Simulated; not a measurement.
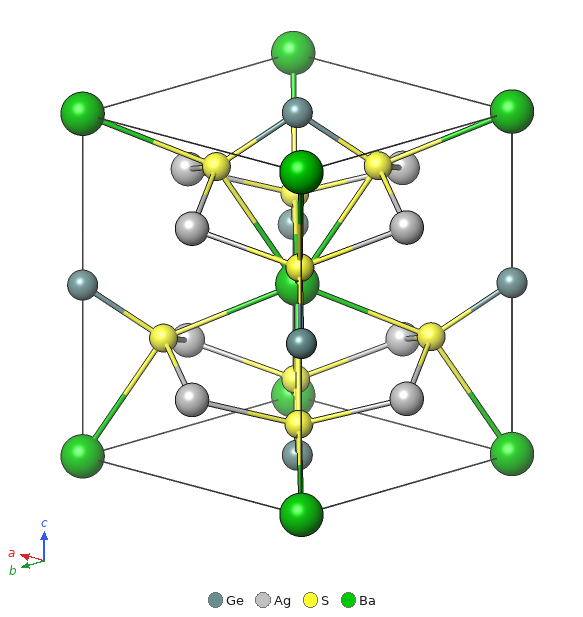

The crystal in a ball-and-stick representation, seen from a general direction. The lines enclose the conventional unit cell; boundary atoms appear with their images.

Bond cut-offs: Ag–S up to 3.25 Å, Ba–S up to 4.15 Å, Ge–S up to 2.81 Å (cut-off distances).

The composition is BaAg2GeS4.

**Give the coordination environment of Ba.**

Each Ba has eight S.

**What is the coordination of S?**

Each S has two Ag, two Ba and one Ge.

**In how many dimensions do the bonds extend?**

The bonds build a three-dimensional framework.

Where the cell comes from: a structure as deposited in the Crystallography Open Database, scaled to 103.2 % of the listed volume. No relaxation was applied. The program was used for an electronic-structure calculation on it.

The run behind this (8 atoms in its input) took 2.6 min of wall time on one thread (processor not recorded). The program was a development build.
